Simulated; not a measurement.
Geometry relaxation of Zr16O31 (part 1 of 3)

The run: geometry relaxation of Zr16O31 (defect cell, 47 atoms in the cell). Method and program: DFT PBE, scalar-relativistic, plane waves, PAW, spin-polarised.

The structure derives from an entry of the Crystallography Open Database.

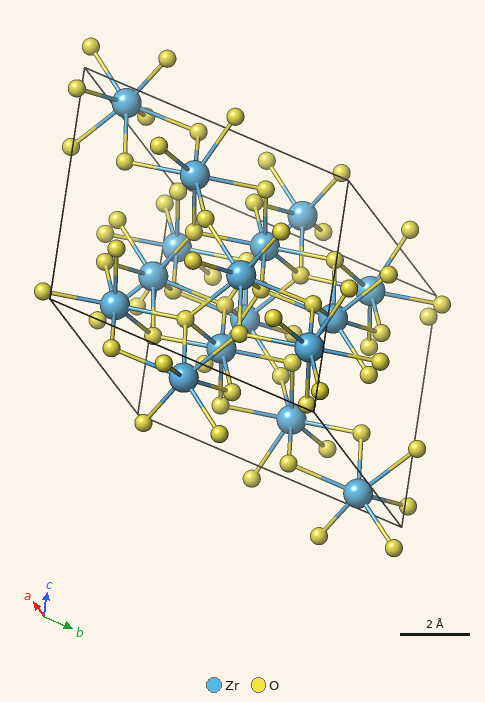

Fig. 1: The starting structure (ball-and-stick view of the cell of the calculation, seen at an oblique angle; bonded neighbours outside the cell are drawn too). An atom can appear more than once, as a periodic image. Near neighbours in the periodic cell (some may lie outside the picture): Zr has 6 O at 1.97 to 2.34 Å; Zr has 7 O at 2.03 to 2.28 Å; O has 4 Zr at 2.10 to 2.34 Å; O has 3 Zr at 1.97 to 2.19 Å.

### Key numbers

| quantity | value |
| --- | --- |
| outcome | converged |
| electrons treated | 378 |
| free energy | −84613.4637 eV |
| Fermi energy | 13.326 eV |
| net moment of the cell | 0.00 μB |
| integrated absolute moment | 0.00 μB |
| final volume | 563.04 Å³ |
| largest force (length of the vector) at the end | 0.019 eV/Å |
| hardware | 4 threads of Arm Neoverse V1, 24 GiB of memory available, shared host |
| wall time | 4.6 min (CPU time 18 min) |
| peak memory | 3.7 GiB |

The program warns: starting moments were lost or changed.

### The input
```yaml
crystal:
  lattice:
    - [4.300938, -5.2023, 5.255159]
    - [-4.300938, -5.2023, -5.255159]
    - [5.996462, 5.2023, -5.255159]
  atoms:
    - { symbol: Zr, position: [0.1078433016, 0.8674872678, 0.0278952834], spin: 0.5 }
    - { symbol: Zr, position: [0.11825, 0.37565, 0.5336] }
    - { symbol: Zr, position: [0.61825, 0.37565, 0.0336] }
    - { symbol: Zr, position: [0.61825, 0.87565, 0.5336] }
    - { symbol: Zr, position: [0.59205, 0.58465, 0.7164] }
    - { symbol: Zr, position: [0.5957068842, 0.083289756, 0.2154820627], spin: 0.5 }
    - { symbol: Zr, position: [0.09205, 0.08465, 0.7164] }
    - { symbol: Zr, position: [0.09205, 0.58465, 0.2164] }
    - { symbol: Zr, position: [0.38175, 0.12435, 0.4664] }
    - { symbol: Zr, position: [0.3822287472, 0.6239458135, 0.9712682497], spin: 0.5 }
    - { symbol: Zr, position: [0.88175, 0.62435, 0.4664] }
    - { symbol: Zr, position: [0.88175, 0.12435, 0.9664] }
    - { symbol: Zr, position: [0.90795, 0.41535, 0.7836] }
    - { symbol: Zr, position: [0.90795, 0.91535, 0.2836] }
    - { symbol: Zr, position: [0.4070444729, 0.9147506072, 0.7768978968], spin: 0.5 }
    - { symbol: Zr, position: [0.40795, 0.41535, 0.2836] }
    - { symbol: O, position: [0.34655, 0.38245, 0.4849] }
    - { symbol: O, position: [0.84655, 0.38245, 0.9849] }
    - { symbol: O, position: [0.84655, 0.88245, 0.4849] }
    - { symbol: O, position: [0.14755, 0.86165, 0.2651] }
    - { symbol: O, position: [0.14755, 0.36165, 0.7651] }
    - { symbol: O, position: [0.64755, 0.36165, 0.2651] }
    - { symbol: O, position: [0.64755, 0.86165, 0.7651] }
    - { symbol: O, position: [0.15345, 0.11755, 0.5151] }
    - { symbol: O, position: [0.150759985, 0.6197416204, 0.0149553456] }
    - { symbol: O, position: [0.65345, 0.61755, 0.5151] }
    - { symbol: O, position: [0.6530555267, 0.1157803069, 0.0169269931] }
    - { symbol: O, position: [0.3514867305, 0.1446179154, 0.2342906159] }
    - { symbol: O, position: [0.3534447354, 0.6385900954, 0.7358233948] }
    - { symbol: O, position: [0.85245, 0.63835, 0.2349] }
    - { symbol: O, position: [0.85245, 0.13835, 0.7349] }
    - { symbol: O, position: [0.86895, 0.6611, 0.86155] }
    - { symbol: O, position: [0.86895, 0.1611, 0.36155] }
    - { symbol: O, position: [0.3671313865, 0.1620372685, 0.8587876008] }
    - { symbol: O, position: [0.36895, 0.6611, 0.36155] }
    - { symbol: O, position: [0.54955, 0.5074, 0.88845] }
    - { symbol: O, position: [0.54955, 0.0074, 0.38845] }
    - { symbol: O, position: [0.0497464626, 0.0020747839, 0.8863174656] }
    - { symbol: O, position: [0.04955, 0.5074, 0.38845] }
    - { symbol: O, position: [0.63105, 0.3389, 0.63845] }
    - { symbol: O, position: [0.6287497447, 0.8323474628, 0.135870803] }
    - { symbol: O, position: [0.1294479697, 0.8362223191, 0.635031564] }
    - { symbol: O, position: [0.13105, 0.3389, 0.13845] }
    - { symbol: O, position: [0.95045, 0.4926, 0.61155] }
    - { symbol: O, position: [0.95045, 0.9926, 0.11155] }
    - { symbol: O, position: [0.45045, 0.9926, 0.61155] }
    - { symbol: O, position: [0.45045, 0.4926, 0.11155] }
magnetization:
  spin_polarized: true
basis:
  ecutwfc: 420
  fft_grid_basis: typed
kpoints:
  mp_grid: { grid: [2, 2, 2] }
hamiltonian:
  xc: pbe
  pseudopotentials: { kind: paw }
scf:
  occupations: { method: gaussian, width: 0.05 }
output:
  forces: true
  stress: false
  eigenvalues: false
  bader: false
  write_density: false
  volumetric_format: npy
  populations: true
relax:
  adjacent_minimum: "off"
  max_steps: 30
  f_tol: 0.05
```

Launched with:
```bash
dft run input.yaml --threads 4 --pin off --max-ram 10240MiB --backend cpu --events-out ev --progress --plain --runs-dir out
```

### The program's output
```
settings of this run that can trade accuracy for cost: output.eigenvalues: false. Do not mix this run's numbers with those of runs without the same settings; the input reference describes each key
Engine: dft, aarch64-unknown-linux-gnu
Pseudopotentials: kind: paw
Pseudopotential: Zr, paw, valence charge 12, recommended cutoff 420 eV (normal), Zr.paw
Pseudopotential: O, paw, valence charge 6, recommended cutoff 420 eV (normal), O.paw
Functional definition: PBE
  parameter kappa = 0.804
  parameter beta = 0.06672455060314922
  exchange = pbe_x(kappa = kappa, mu = beta*pi^2/3)
  correlation = pbe_c(beta = beta)
Crystal: 47 atoms, lattice volume = 563.039 Å³
Basis set: ecut = 420 eV, 11017 PW (Γ), exchange–correlation on 120×120×128 points (8 copies of the dense FFT grid, shifted against one another)
Bands: 237, of which v1, the nominal top of the filled ones, is band 189 counted from 1 (188 counted from 0)
Symmetry: 1 space group operations
Space group: P1 (ITA 1), of the structure as read, at distance tolerance 8.3e-5 Å
Magnetic group: BNS 1.1 (UNI 1), of the structure as read, at distance tolerance 8.3e-5 Å
k-points: 8
Non-local potential: Zr, projectors of the file, l = 0: 3, l = 1: 2, l = 2: 2, l = 3: 2
Non-local potential: O, projectors of the file, l = 0: 2, l = 1: 2, l = 2: 1
PAW form: soft (Blöchl's): semilocal exchange-correlation on the pseudo side does not see the compensation charge
PAW one-centre angular grid: Zr, 590 points (default); XC on 64 Gauss nodes
PAW one-centre angular grid: O, 110 points (default); XC on 64 Gauss nodes
Initial density: superposition of atomic densities (chi_scale 0.1, normalization cell, long waves kept (reshape's long-wave potential 0.18 eV rms))
Starting moments: Σ|m| = 2 μB on 4 of 47 sites
Initial wavefunctions: pseudopotential atomic-orbital guess
Functional: x = pbe(κ = 0.804, μ = 0.2195149727645171), c = pbe(β = 0.06672455060314922)
SCF iter   1: F=—  HF=-84615.805178 eV  |F-HF|=—  |Δ(HF+E_count)|=         —  Δρ=2.88e-2 (↑2.67e-2 ↓2.88e-2)  dr2=1.87e1  dr2_m=1.05e-1  M=0.000 μB ∫|m|=0.659 μB  β_m=0.30  ethr=3.10e-3  ⟨swp⟩=4.1  Hψ=13917  notcnv=0  defer=246
Mixer restart at iter 1: flushing history
preconditioner: auto → Resta (q_TF=auto, 2.553 Å⁻¹)  ε∞=4.0  [insulator: Δε(μ)=1.305 eV  Ē_g=16.818 eV  σ=0.050 eV  W_gap=1.00  n_scr=160 (ndim 8)  ℏωp=29.1 eV  f_vac=0.000  D(μ)=0.00/eV (n_scr^D=0)  ε∞_Penn≈4.0]
spin=Collinear: Resta preconditioning applied to the charge; magnetization (m = ρ↑ − ρ↓) channel mixes plain (no charge-response kernel on spin).
SCF iter   2: F=—  HF=-84613.950848 eV  |F-HF|=—  |Δ(HF+E_count)|=    1.85e0  Δρ=2.04e-2 (↑1.92e-2 ↓2.04e-2)  dr2=8.81e0  dr2_m=5.60e-2  M=0.000 μB ∫|m|=0.514 μB  β_m=0.57  ethr=3.10e-3  ⟨swp⟩=2.0  Hψ=4470  notcnv=0  defer=666
SCF iter   3: F=—  HF=-84613.115021 eV  |F-HF|=—  |Δ(HF+E_count)|=   8.36e-1  Δρ=6.67e-3 (↑6.67e-3 ↓6.39e-3)  dr2=1.24e0  dr2_m=3.68e-3  M=0.000 μB ∫|m|=0.174 μB  β_m=0.58  ethr=2.33e-3  ⟨swp⟩=2.9  Hψ=6695  notcnv=0  defer=666
SCF iter   4: F=—  HF=-84613.100148 eV  |F-HF|=—  |Δ(HF+E_count)|=   1.49e-2  Δρ=2.11e-3 (↑2.08e-3 ↓2.11e-3)  dr2=1.03e-1  dr2_m=6.57e-4  M=0.000 μB ∫|m|=0.053 μB  β_m=0.79  ethr=3.29e-4  ⟨swp⟩=2.2  Hψ=6193  notcnv=0  defer=670
SCF iter   5: F=—  HF=-84613.156143 eV  |F-HF|=—  |Δ(HF+E_count)|=         —  Δρ=1.37e-3 (↑1.34e-3 ↓1.37e-3)  dr2=3.57e-2  dr2_m=2.38e-5  M=0.000 μB ∫|m|=0.011 μB  β_m=0.79  ethr=2.71e-5  ⟨swp⟩=2.0  Hψ=5933  notcnv=0  defer=670
Mixer restart at iter 5: flushing history
SCF iter   6: F=—  HF=-84613.162572 eV  |F-HF|=—  |Δ(HF+E_count)|=   6.43e-3  Δρ=1.36e-3 (↑1.36e-3 ↓1.35e-3)  dr2=3.57e-2  dr2_m=3.24e-6  M=0.000 μB ∫|m|=0.006 μB  β_m=0.61  ethr=9.46e-6  ⟨swp⟩=2.0  Hψ=5798  notcnv=0  defer=670
SCF iter   7: F=—  HF=-84613.155213 eV  |F-HF|=—  |Δ(HF+E_count)|=   7.36e-3  Δρ=1.99e-4 (↑1.99e-4 ↓1.95e-4)  dr2=1.12e-3  dr2_m=2.94e-6  M=0.000 μB ∫|m|=0.005 μB  β_m=0.80  ethr=9.43e-6  ⟨swp⟩=2.0  Hψ=5728  notcnv=0  defer=670
SCF iter   8: F=—  HF=-84613.156853 eV  |F-HF|=—  |Δ(HF+E_count)|=   1.64e-3  Δρ=1.09e-4 (↑1.09e-4 ↓1.08e-4)  dr2=2.11e-4  dr2_m=6.27e-8  M=0.000 μB ∫|m|=0.001 μB  β_m=0.69  ethr=2.96e-7  ⟨swp⟩=2.0  Hψ=5792  notcnv=0  defer=670
SCF iter   9: F=—  HF=-84613.156845 eV  |F-HF|=—  |Δ(HF+E_count)|=   8.30e-6  Δρ=2.83e-5 (↑2.64e-5 ↓2.83e-5)  dr2=1.85e-5  dr2_m=8.26e-8  M=0.000 μB ∫|m|=0.001 μB  β_m=0.72  ethr=5.59e-8  ⟨swp⟩=2.0  Hψ=5782  notcnv=0  defer=670
SCF iter  10: F=-84613.156849 eV  HF=-84613.156849 eV  |F-HF|=7.99e-8  |Δ(HF+E_count)|=   4.18e-6  Δρ=5.98e-6 (↑5.80e-6 ↓5.98e-6)  dr2=7.83e-7  dr2_m=8.58e-9  M=0.000 μB ∫|m|=0.000 μB  ethr=4.89e-9  ⟨swp⟩=1.0  Hψ=9403  notcnv=0
WARN: the starting moments were not kept: the SCF closed with an absolute magnetisation of 3.7e-4 μB, where they sum to 2 μB in size (4 sites). That is at most 0.1 of that sum. Measured as dr2_m measures the in/out step, that magnetisation stands 5.9e-9 eV from none, at or under the dr2_threshold of 6.3e-5 eV: it is no larger than a step whose dr2_m would equal this threshold. The system may hold no moment; this SCF shows only that its start led to no more than that. To try another start: raise the starting moments (crystal.atoms[].spin, magnetization.per_species, magnetization.initial_magnetization, or on a non-collinear deck that types none of these the spinor_matrix: blocks that start its atoms; where the total moment is fixed, keep their sum and leave initial_magnetization as it is; typed ones take the place of any that the run laid by itself, positive ones on a crystal's lanthanoids without a Hubbard term where scf.initial_density.shell_occupations: [] is typed) or, if the notice of its spin-set hold's release reads "site moments contracting" or "site moments show no strong build", lengthen the hold (scf.mixing.spin_hold: { on: { confirm: 4 } }). Each may lead to a state that holds a moment. A second SCF, from the converged charge density, with the starting moments and any scf.initial_density.shell_occupations laid on it anew, would have followed, and was not run: the deck does not ask for one (magnetization.retry_lost_moments is false, the default). To let it run, set magnetization.retry_lost_moments: true and run the deck again, where that key's refused combinations let it; where memory then withholds it, that run's warning says so.
SCF 1 converged in 10 iterations: F = -84613.156849 eV  dr2 = 7.83e-7
  greatest PAW one-centre occupation: 0.995 electrons in one spin orbital (limit 2), on the Zr atom at site 0 (counted from 0), in its partial waves of l = 0
relax step   1: F+E_penalty+E_count = -84613.15684902 eV  Δ(F+E_penalty+E_count) = +0.000e0 eV  max|allowed force component| = 1.205e0 eV/Å  Δτ_max = 0.0000 Å  (10 SCF iters, dr2 threshold 6.25e-5 eV, accepted)
Initial density: handed on by an earlier stage of this run
Starting moments: Σ|m| = 2 μB on 4 of 47 sites; this step starts from the density that it was given
Initial wavefunctions: those handed on with the density
iter 1 solved again at ethr=2.78e-5 eV; its pass at ethr=3.10e-3 eV (dr2=1.05e-1 eV) is discarded
SCF iter   1: F=—  HF=-84613.379035 eV  |F-HF|=—  |Δ(HF+E_count)|=         —  Δρ=2.85e-3 (↑2.50e-3 ↓2.85e-3)  dr2=1.06e-1  dr2_m=1.45e-3  M=0.000 μB ∫|m|=0.020 μB  β_m=0.65  ethr=2.78e-5  ⟨swp⟩=2.0  Hψ=10876  notcnv=0  defer=658
preconditioner: auto → Resta (q_TF=auto, 2.553 Å⁻¹)  ε∞=4.0  [insulator: Δε(μ)=1.172 eV  Ē_g=16.733 eV  σ=0.050 eV  W_gap=1.00  n_scr=160 (ndim 8)  ℏωp=29.1 eV  f_vac=0.025  D(μ)=0.00/eV (n_scr^D=0)  ε∞_Penn≈4.0]
spin=Collinear: Resta preconditioning applied to the charge; magnetization (m = ρ↑ − ρ↓) channel mixes plain (no charge-response kernel on spin).
SCF iter   2: F=—  HF=-84613.366919 eV  |F-HF|=—  |Δ(HF+E_count)|=   1.21e-2  Δρ=1.26e-3 (↑1.19e-3 ↓1.26e-3)  dr2=2.38e-2  dr2_m=2.63e-4  M=0.000 μB ∫|m|=0.009 μB  β_m=0.47  ethr=2.78e-5  ⟨swp⟩=2.0  Hψ=5889  notcnv=0  defer=658
SCF iter   3: F=—  HF=-84613.364867 eV  |F-HF|=—  |Δ(HF+E_count)|=   2.05e-3  Δρ=6.55e-4 (↑5.87e-4 ↓6.55e-4)  dr2=5.03e-3  dr2_m=1.16e-4  M=0.000 μB ∫|m|=0.006 μB  β_m=0.56  ethr=6.30e-6  ⟨swp⟩=2.0  Hψ=5767  notcnv=0  defer=658
SCF iter   4: F=—  HF=-84613.365412 eV  |F-HF|=—  |Δ(HF+E_count)|=   5.46e-4  Δρ=2.98e-4 (↑2.64e-4 ↓2.98e-4)  dr2=1.18e-3  dr2_m=2.24e-5  M=0.000 μB ∫|m|=0.003 μB  β_m=0.70  ethr=1.33e-6  ⟨swp⟩=3.0  Hψ=5838  notcnv=0  defer=658
SCF iter   5: F=—  HF=-84613.365537 eV  |F-HF|=—  |Δ(HF+E_count)|=   1.24e-4  Δρ=8.88e-5 (↑8.50e-5 ↓8.88e-5)  dr2=1.31e-4  dr2_m=7.82e-7  M=0.000 μB ∫|m|=0.001 μB  β_m=0.63  ethr=3.12e-7  ⟨swp⟩=2.0  Hψ=5618  notcnv=0  defer=658
SCF iter   6: F=-84613.365530 eV  HF=-84613.365546 eV  |F-HF|=1.61e-5  |Δ(HF+E_count)|=   9.42e-6  Δρ=2.56e-5 (↑2.56e-5 ↓2.53e-5)  dr2=2.84e-5  dr2_m=8.29e-9  M=0.000 μB ∫|m|=0.000 μB  ethr=2.40e-8  ⟨swp⟩=2.0  Hψ=10120  notcnv=0
the starting moments were not kept: the SCF closed with an absolute magnetisation of 1.4e-4 μB, where they sum to 2 μB in size (4 sites). That is at most 0.1 of that sum. Measured as dr2_m measures the in/out step, that magnetisation stands 6.3e-10 eV from none, at or under the dr2_threshold of 9.1e-5 eV: it is no larger than a step whose dr2_m would equal this threshold.
SCF 2 converged in 6 iterations: F = -84613.365530 eV  dr2 = 2.84e-5
  greatest PAW one-centre occupation: 0.995 electrons in one spin orbital (limit 2), on the Zr atom at site 5 (counted from 0), in its partial waves of l = 0
relax step   2: F+E_penalty+E_count = -84613.36553006 eV  Δ(F+E_penalty+E_count) = -2.087e-1 eV  max|allowed force component| = 5.870e-1 eV/Å  Δτ_max = 0.0660 Å  (6 SCF iters, dr2 threshold 9.07e-5 eV, accepted)
SCF iter   1: F=—  HF=-84613.468133 eV  |F-HF|=—  |Δ(HF+E_count)|=         —  Δρ=1.96e-3 (↑1.84e-3 ↓1.96e-3)  dr2=5.78e-2  dr2_m=4.90e-4  M=0.000 μB ∫|m|=0.012 μB  β_m=0.65  ethr=2.14e-4  ⟨swp⟩=4.0  Hψ=7392  notcnv=0  defer=662
preconditioner: auto → Resta (q_TF=auto, 2.553 Å⁻¹)  ε∞=4.0  [insulator: Δε(μ)=1.261 eV  Ē_g=16.731 eV  σ=0.050 eV  W_gap=1.00  n_scr=160 (ndim 8)  ℏωp=29.1 eV  f_vac=0.024  D(μ)=0.00/eV (n_scr^D=0)  ε∞_Penn≈4.0]
spin=Collinear: Resta preconditioning applied to the charge; magnetization (m = ρ↑ − ρ↓) channel mixes plain (no charge-response kernel on spin).
SCF iter   2: F=—  HF=-84613.457937 eV  |F-HF|=—  |Δ(HF+E_count)|=   1.02e-2  Δρ=8.03e-4 (↑7.75e-4 ↓8.03e-4)  dr2=9.62e-3  dr2_m=8.92e-5  M=0.000 μB ∫|m|=0.005 μB  β_m=0.62  ethr=1.53e-5  ⟨swp⟩=2.1  Hψ=5756  notcnv=0  defer=660
SCF iter   3: F=—  HF=-84613.457706 eV  |F-HF|=—  |Δ(HF+E_count)|=   2.31e-4  Δρ=3.73e-4 (↑3.72e-4 ↓3.73e-4)  dr2=2.55e-3  dr2_m=5.70e-6  M=0.000 μB ∫|m|=0.002 μB  β_m=0.57  ethr=2.55e-6  ⟨swp⟩=2.0  Hψ=5750  notcnv=0  defer=660
SCF iter   4: F=—  HF=-84613.457398 eV  |F-HF|=—  |Δ(HF+E_count)|=   3.07e-4  Δρ=1.03e-4 (↑1.03e-4 ↓1.01e-4)  dr2=2.02e-4  dr2_m=1.93e-7  M=0.000 μB ∫|m|=0.001 μB  β_m=0.73  ethr=6.75e-7  ⟨swp⟩=2.0  Hψ=5756  notcnv=0  defer=660
SCF iter   5: F=—  HF=-84613.457442 eV  |F-HF|=—  |Δ(HF+E_count)|=   4.38e-5  Δρ=3.16e-5 (↑3.11e-5 ↓3.16e-5)  dr2=2.47e-5  dr2_m=1.35e-8  M=0.000 μB ∫|m|=0.000 μB  β_m=0.74  ethr=5.35e-8  ⟨swp⟩=2.0  Hψ=5315  notcnv=0  defer=660
SCF iter   6: F=-84613.457438 eV  HF=-84613.457445 eV  |F-HF|=7.02e-6  |Δ(HF+E_count)|=   2.91e-6  Δρ=1.90e-5 (↑1.90e-5 ↓1.89e-5)  dr2=1.06e-5  dr2_m=5.23e-9  M=0.000 μB ∫|m|=0.000 μB  ethr=5.70e-9  ⟨swp⟩=3.0  Hψ=8840  notcnv=0
the starting moments were not kept: the SCF closed with an absolute magnetisation of 5.4e-5 μB, where they sum to 2 μB in size (4 sites). That is at most 0.1 of that sum. Measured as dr2_m measures the in/out step, that magnetisation stands 1.3e-10 eV from none, at or under the dr2_threshold of 2.2e-5 eV: it is no larger than a step whose dr2_m would equal this threshold.
SCF 3 converged in 6 iterations: F = -84613.457438 eV  dr2 = 1.06e-5
  greatest PAW one-centre occupation: 0.995 electrons in one spin orbital (limit 2), on the Zr atom at site 9 (counted from 0), in its partial waves of l = 0
relax step   3: F+E_penalty+E_count = -84613.45743785 eV  Δ(F+E_penalty+E_count) = -9.191e-2 eV  max|allowed force component| = 1.069e-1 eV/Å  Δτ_max = 0.0520 Å  (6 SCF iters, dr2 threshold 2.15e-5 eV, accepted)
```
